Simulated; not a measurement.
# What a change does: single-point calculation on CuI

System: CuI (F-43m, 2 atoms in the cell).
Method of run 1: Kohn-Sham DFT of a periodic cell, PBE, all-electron LAPW, scalar-relativistic, no spin polarisation.

The structure derives from an entry of the Crystallography Open Database. Text and figures count atoms from 1; the logs count them from 0 in places.

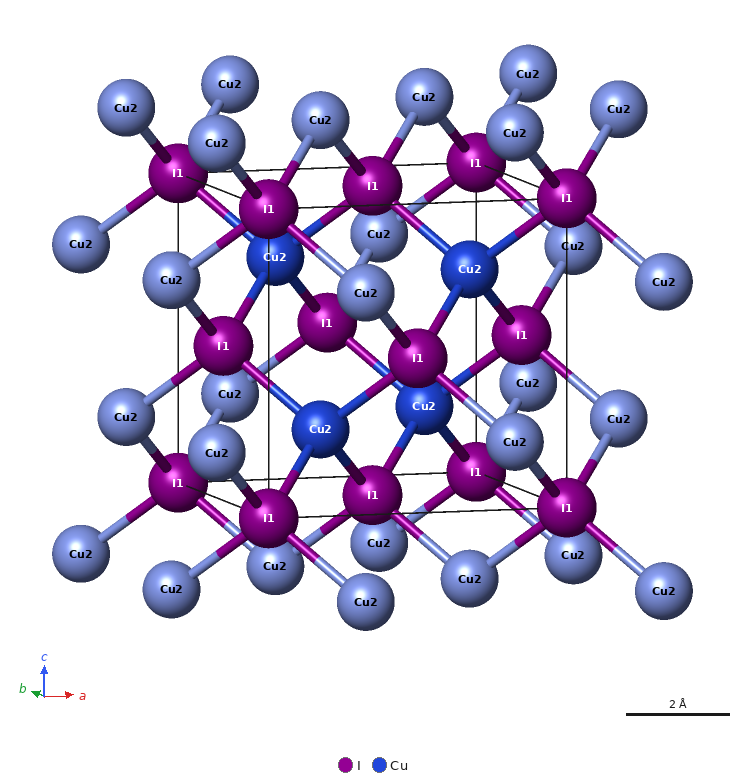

The input geometry (ball-and-stick view of the cell 4 times as large as that of the calculation, set on its symmetry axes, seen slightly off an axis; neighbours outside the cell are drawn fainter; atoms are numbered from 1 in the order of the input).

Input, run 1:
```yaml
crystal:
  lattice:
    - [0.0, 3.0315, 3.0315]
    - [3.0315, 0.0, 3.0315]
    - [3.0315, 3.0315, 0.0]
  atoms:
    - { symbol: I, position: [0.0, 0.0, 0.0] }
    - { symbol: Cu, position: [0.75, 0.75, 0.75] }
kpoints:
  mp_grid: { grid: [6, 6, 6] }
scf:
  occupations: { method: fermi_dirac, width: 0.06 }
hamiltonian:
  xc: pbe
  pseudopotentials: { kind: all_electron, lapw: { basis_error: 0.002 } }
output:
  forces: true
  stress: true
  eigenvalues: true
```

Command:
```bash
dft run input.yaml --threads 1 --pin off --max-ram 3072MiB --backend cpu --events-out ev --progress --plain --runs-dir out
```

Hardware: 1 thread of Arm Neoverse V1, 24 GiB of memory available, shared host.

Output, shortened to warnings, some set-up lines, iterations and results (run 1):
```
Basis set: ecut = 260.85114081759076 eV, 531 PW (Γ), exchange–correlation at level 2
Symmetry: 24 space group operations
k-points: 16 of 216 (time reversal used)
Initial density: superposition of atomic densities (chi_scale 0.1, normalization cell, long waves kept (reshape's long-wave potential 0.00 eV rms))
[...]
SCF iter   1: F=—  HF=-238676.668760 eV  |F-HF|=—  |Δ(HF+E_count)|=         —  Δρ=1.63e-2  dr2=1.39e-1  ethr=3.15e-4  ⟨swp⟩=2.8  Hψ=2926  notcnv=0
SCF iter   2: F=—  HF=-238677.077205 eV  |F-HF|=—  |Δ(HF+E_count)|=   4.08e-1  Δρ=1.43e-2  dr2=2.24e-1  ethr=3.15e-4  ⟨swp⟩=3.0  Hψ=1464  notcnv=0
SCF iter   3: F=—  HF=-238676.522377 eV  |F-HF|=—  |Δ(HF+E_count)|=   5.55e-1  Δρ=7.15e-3  dr2=4.74e-2  ethr=3.15e-4  ⟨swp⟩=2.9  Hψ=1378  notcnv=0
SCF iter   4: F=—  HF=-238676.467396 eV  |F-HF|=—  |Δ(HF+E_count)|=   5.50e-2  Δρ=3.02e-3  dr2=7.83e-3  ethr=1.08e-4  ⟨swp⟩=3.0  Hψ=1391  notcnv=0
SCF iter   5: F=—  HF=-238676.458356 eV  |F-HF|=—  |Δ(HF+E_count)|=         —  Δρ=1.27e-3  dr2=1.41e-3  ethr=1.78e-5  ⟨swp⟩=2.0  Hψ=1233  notcnv=0
SCF iter   6: F=—  HF=-238676.456255 eV  |F-HF|=—  |Δ(HF+E_count)|=   2.10e-3  Δρ=1.93e-4  dr2=3.85e-5  ethr=8.80e-8  ⟨swp⟩=2.0  Hψ=2155  notcnv=0
SCF iter   7: F=—  HF=-238676.456216 eV  |F-HF|=—  |Δ(HF+E_count)|=   3.89e-5  Δρ=2.68e-5  dr2=4.99e-7  ethr=8.75e-8  ⟨swp⟩=2.1  Hψ=1236  notcnv=0
SCF iter   8: F=-238676.456215 eV  HF=-238676.456215 eV  |F-HF|=4.05e-9  |Δ(HF+E_count)|=   7.53e-7  Δρ=3.67e-6  dr2=1.10e-8  ethr=1.13e-9  ⟨swp⟩=3.0  Hψ=1327  notcnv=0
SCF 1 converged in 8 iterations: F = -238676.456215 eV  dr2 = 1.10e-8
SCF converged after 8 iterations
Free energy (F): -238676.456215 eV
Harris-Foulkes:  -238676.456215 eV  (|F-HF|=4.05e-9)
Internal energy: -238676.456213 eV  (E = F + TS)
E sigma→0 (E₀):  -238676.456214 eV
Entropy (-TS):   -0.000002 eV (-0.001 meV/atom)
Fermi energy:    9.893612 eV
--- Per-component energies (eV) ---
  E_band       = -1841.799193
  E_kinetic    = 250752.011289
  E_xc         = -6782.013973
  E_electrostatic = -482646.453530  (all electrons and nuclei)
  E_smearing   = -0.000002  (= −TS)
  E_closure    = 0.000000  (closes the sum)
  E_atoms      = -238670.910979  (free atoms, spherical and without spin; not in F)
  Σ components = -238676.456215   (vs F -238676.456215, Δ=0.00e0)
  Basis errors (estimates in eV, not in F): energy 8.5e-4 per atom: plane waves 7.6e-4 (4.6e-4 summed), levels above the bands 1.2e-60, relativity 9.0e-8, radial functions 8.3e-5, core shells 9.7e-9; eigenvalues (radial functions only) 1.8e-6; not estimated: angular momenta, meshes, grids; target …
--- Forces (eV/Å), atoms counted from 1 ---
  atom   1  I      0.00000000    -0.00000000     0.00000000
  atom   2  Cu    -0.00000000     0.00000000     0.00000000
  max |Σ_I F_I| component: 2.78e-17 eV/Å
--- Stress (GPa, compression-positive) ---
        0.347585       0.000000      -0.000000
        0.000000       0.347585       0.000000
       -0.000000       0.000000       0.347585
  P = ⅓ Tr σ = 0.3476 GPa (3.476 kbar)
```

The input of run 2 differs as follows (lines with − go, lines with + come):
```diff
-  mp_grid: { grid: [6, 6, 6] }
+  mp_grid: { grid: [3, 3, 3] }
-  occupations: { method: fermi_dirac, width: 0.06 }
+  occupations: { method: fermi_dirac, width: 0.03 }
```

How does run 2 compare with run 1?

The free energy of run 2 is 77.4 meV per atom higher, the joint effect of these numerical settings. The pressure goes from 0.35 to 1.34 GPa. The number of SCF iterations is the same. The irreducible k-points go from 16 to 4. On the same kind of shared host run 2 took about 0.38 times as long.

Output, shortened to warnings, some set-up lines, iterations and results (run 2):
```
Basis set: ecut = 260.85114081759076 eV, 531 PW (Γ), exchange–correlation at level 2
Symmetry: 24 space group operations
k-points: 4 of 27 (time reversal used)
Initial density: superposition of atomic densities (chi_scale 0.1, normalization cell, long waves kept (reshape's long-wave potential 0.00 eV rms))
[...]
SCF iter   1: F=—  HF=-238676.516500 eV  |F-HF|=—  |Δ(HF+E_count)|=         —  Δρ=1.69e-2  dr2=1.69e-1  ethr=3.81e-4  ⟨swp⟩=2.8  Hψ=725  notcnv=0
SCF iter   2: F=—  HF=-238676.925380 eV  |F-HF|=—  |Δ(HF+E_count)|=   4.09e-1  Δρ=1.43e-2  dr2=2.24e-1  ethr=3.81e-4  ⟨swp⟩=3.0  Hψ=376  notcnv=0
SCF iter   3: F=—  HF=-238676.363259 eV  |F-HF|=—  |Δ(HF+E_count)|=   5.62e-1  Δρ=7.11e-3  dr2=4.70e-2  ethr=3.81e-4  ⟨swp⟩=2.8  Hψ=339  notcnv=0
SCF iter   4: F=—  HF=-238676.312185 eV  |F-HF|=—  |Δ(HF+E_count)|=   5.11e-2  Δρ=3.01e-3  dr2=7.69e-3  ethr=1.07e-4  ⟨swp⟩=3.0  Hψ=349  notcnv=0
SCF iter   5: F=—  HF=-238676.303245 eV  |F-HF|=—  |Δ(HF+E_count)|=         —  Δρ=1.22e-3  dr2=1.28e-3  ethr=1.75e-5  ⟨swp⟩=2.0  Hψ=317  notcnv=0
SCF iter   6: F=—  HF=-238676.301379 eV  |F-HF|=—  |Δ(HF+E_count)|=   1.87e-3  Δρ=1.14e-4  dr2=1.29e-5  ethr=2.97e-8  ⟨swp⟩=2.0  Hψ=538  notcnv=0
SCF iter   7: F=—  HF=-238676.301367 eV  |F-HF|=—  |Δ(HF+E_count)|=   1.21e-5  Δρ=3.23e-5  dr2=7.23e-7  ethr=2.94e-8  ⟨swp⟩=2.0  Hψ=308  notcnv=0
SCF iter   8: F=-238676.301366 eV  HF=-238676.301366 eV  |F-HF|=7.86e-9  |Δ(HF+E_count)|=   1.33e-6  Δρ=3.30e-6  dr2=9.46e-9  ethr=1.64e-9  ⟨swp⟩=3.0  Hψ=327  notcnv=0
SCF 1 converged in 8 iterations: F = -238676.301366 eV  dr2 = 9.46e-9
SCF converged after 8 iterations
Free energy (F): -238676.301366 eV
Harris-Foulkes:  -238676.301366 eV  (|F-HF|=7.86e-9)
Internal energy: -238676.301366 eV  (E = F + TS)
E sigma→0 (E₀):  -238676.301366 eV
Fermi energy:    9.901194 eV
--- Per-component energies (eV) ---
  E_band       = -1838.933473
  E_kinetic    = 250752.836087
  E_xc         = -6782.248089
  E_electrostatic = -482646.889363  (all electrons and nuclei)
  E_smearing   = -0.000000  (= −TS)
  E_closure    = 0.000000  (closes the sum)
  E_atoms      = -238670.910979  (free atoms, spherical and without spin; not in F)
  Σ components = -238676.301366   (vs F -238676.301366, Δ=0.00e0)
  Basis errors (estimates in eV, not in F): energy 8.6e-4 per atom: plane waves 7.7e-4 (4.6e-4 summed), levels above the bands 6.3e-126, relativity 9.1e-8, radial functions 9.2e-5, core shells 9.7e-9; eigenvalues (radial functions only) 1.7e-6; not estimated: angular momenta, meshes, grids; target …
--- Forces (eV/Å), atoms counted from 1 ---
  atom   1  I      0.00000000    -0.00000000    -0.00000000
  atom   2  Cu    -0.00000000     0.00000000     0.00000000
  max |Σ_I F_I| component: 1.62e-17 eV/Å
--- Stress (GPa, compression-positive) ---
        1.336090      -0.000000      -0.000000
       -0.000000       1.336090       0.000000
       -0.000000       0.000000       1.336090
  P = ⅓ Tr σ = 1.3361 GPa (13.361 kbar)
```

The two runs side by side:

```csv
quantity,run 1,run 2
outcome,converged,converged
free energy per atom (eV),−119338.2281,−119338.1507
gap on the mesh (eV),1.12,1.12
pressure (GPa),0.35,1.34
largest force (eV/Å),0.000,0.000
SCF iterations,8,8
irreducible k-points,16,4
plane waves at Γ,531,531
wall time (shared host),11 s,4.2 s
```
